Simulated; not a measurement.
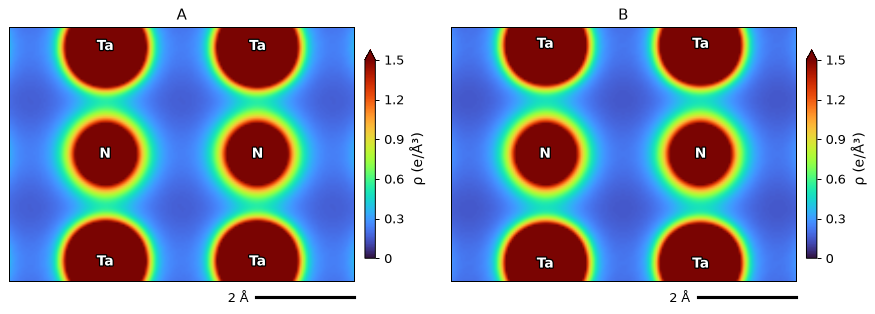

TaN. The valence electron density of two cells that differ in size, on the (11̄0) plane of each (indices in the axes of the calculation cell), at one length scale and on one colour scale: B has 11.2 Å³ an atom and A 10.6.

Space group Fm-3m; a structure from a database of computed crystals, not necessarily the ambient phase.

Theory: Kohn-Sham DFT of a periodic cell, PBE, built-in PAW.

The density is the valence pseudo-density of a PAW calculation; it isn't the true density close to the nuclei.

Question: What changes from the larger cell to the smaller?

Answer: From the larger cell to the smaller, Ta–N goes from 2.24 to 2.20 Å, and the density at its midpoint from 0.5 to 0.54 e/Å³; the pressure goes from −13 to 6 GPa.

Cost: two timed runs behind this (PBE single point; inputs of 2 atoms) took 1.1 s of wall time each, on 2 threads of Arm Neoverse V1. The hosts were shared, so the times are rough. The program was a development build.
